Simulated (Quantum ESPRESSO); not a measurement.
## Energy of GaN along an even scaling of the cell

System: GaN (4 atoms in the cell).
Method: Kohn-Sham DFT of a periodic cell, PBEsol, PseudoDojo 0.4 SR PBEsol stringent, no spin polarisation (Quantum ESPRESSO 7.5).

The 7 runs differ only in the geometry, by an even scaling of the cell at fixed fractional positions. The structure derives from an entry of the Crystallography Open Database.

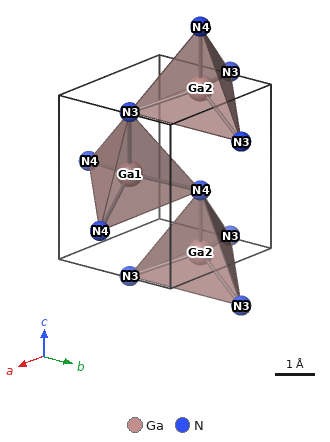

Figure 1. The structure of run 4 (polyhedral view of the cell of the calculation, seen at an oblique angle; polyhedra are completed across the faces of the cell; atoms are numbered from 1 in the order of the input). An atom can appear more than once, as a periodic image.

## Input of run 4
```
&CONTROL
  calculation = 'scf'
  prefix = 'pwscf'
  outdir = './tmp'
  pseudo_dir = './pseudo'
  tprnfor = .true.
  tstress = .true.
  disk_io = 'nowf'
/
&SYSTEM
  ibrav = 0
  nat = 4
  ntyp = 2
  ecutwfc = 114
  nbnd = 36
  occupations = 'smearing'
  smearing = 'fd'
  degauss = 0.00367493
/
&ELECTRONS
  conv_thr = 8d-10
  electron_maxstep = 120
  mixing_beta = 0.5
/
ATOMIC_SPECIES
Ga    69.7230 Ga.upf
N     14.0070 N.upf
CELL_PARAMETERS angstrom
   3.1800000000    0.0000000000    0.0000000000
  -1.5900000000    2.7539607840    0.0000000000
   0.0000000000    0.0000000000    5.1660000000
ATOMIC_POSITIONS crystal
Ga     0.6666666667    0.3333333333    0.5000000000
Ga     0.3333333333    0.6666666667    0.0000000000
N      0.6666666667    0.3333333333    0.8750000000
N      0.3333333333    0.6666666667    0.3750000000
K_POINTS automatic
10 10 5 0 0 0
```

Command:
```bash
OMP_NUM_THREADS=1 pw.x -in pw.in > pw.out
```

Run 6 differs from it as follows:
```diff
-   3.1800000000    0.0000000000    0.0000000000
-  -1.5900000000    2.7539607840    0.0000000000
-   0.0000000000    0.0000000000    5.1660000000
+   3.2218469041    0.0000000000    0.0000000000
+  -1.6109234521    2.7902012661    0.0000000000
+   0.0000000000    0.0000000000    5.2339814801
```

## Results, with one run withheld

| run | volume per atom (Å³) | free energy per atom, from the lowest run given (meV) | pressure (GPa) | gap on the mesh (eV) |
| --- | --- | --- | --- | --- |
| 1 | 10.632 | 31.36 | 14.49 | 2.36 |
| 2 | 10.858 | 14.38 | 9.45 | 2.22 |
| 3 | 11.084 | 4.15 | 4.92 | 2.08 |
| 4 | 11.310 | 0.00 | 0.84 | 1.94 |
| 5 | 11.537 | 1.31 | −2.81 | 1.81 |
| 6 | 11.763 | ? | ? | ? |
| 7 | 11.989 | 18.15 | −9.05 | 1.55 |

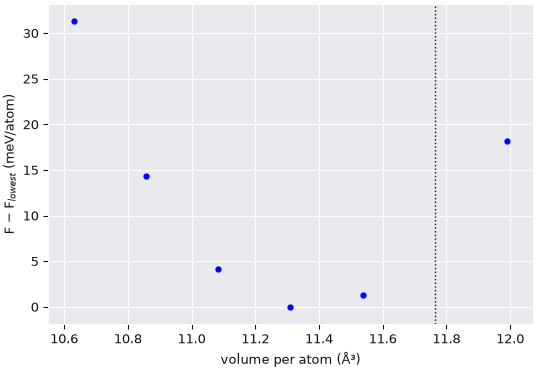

Figure 2. Free energy per atom of the runs given; the dotted line marks run 6.

Estimate the energy of run 6 from the others.

A cubic polynomial in V^(−2/3) (the Birch–Murnaghan form), fitted to the 6 runs given, misses them by under 0.01 meV per atom. With x = V^(−2/3) − 0.19952 Å⁻², it reads F = 0.95518 + 1318 x + 3.8756e+05 x² + 3.5829e+05 x³ (meV per atom). At run 6 it gives 7.53 meV per atom, and the run itself gives 7.52. The slope of the fit gives a pressure −dF/dV of −6.02 GPa there, and the run prints −6.11 GPa. The two needn't agree exactly: the fit is approximate, and the printed stress carries an error of its own. The fit has its minimum at 11.366 Å³ per atom, where V d²F/dV² gives 189 GPa. Cell shape and fractional positions are held, so this is the stiffness under even scaling; the relaxed bulk modulus wasn't computed. The gap on the mesh goes, without turning, from 2.36 eV in run 1 to 1.55 eV in run 7; run 6 has 1.68 eV. These are gaps of this functional on this mesh, which can miss the band edges; they aren't the measured gap.

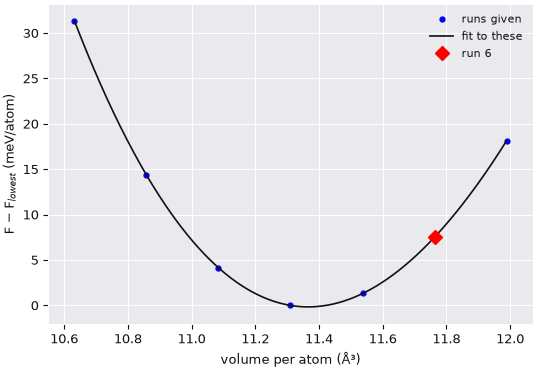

Figure 3. The fit and the withheld run.

## Some lines of the output (run 6)
```
[...]
     number of k points=    42  Fermi-Dirac smearing, width (Ry)=  0.0037
     total energy              =   -1033.07555261 Ry
     total energy              =   -1033.35286952 Ry
     total energy              =   -1033.38794327 Ry
     total energy              =   -1033.38829533 Ry
     total energy              =   -1033.38838405 Ry
     total energy              =   -1033.38838298 Ry
     total energy              =   -1033.38838429 Ry
     total energy              =   -1033.38838430 Ry
     the Fermi energy is    11.9320 ev
!    total energy              =   -1033.38838430 Ry
     The total energy is F=E-TS. E is the sum of the following terms:
     Computing stress (Cartesian axis) and pressure
          total   stress  (Ry/bohr**3)                   (kbar)     P=      -61.08
```

Time and hardware: 7 timed runs behind this (PBEsol single point; inputs of 4 atoms) needed 92 s to 1.8 min of wall time each (median 96 s), on one thread of AMD EPYC 7B13 (Zen 3). The hosts were shared with other jobs, which can slow a run.
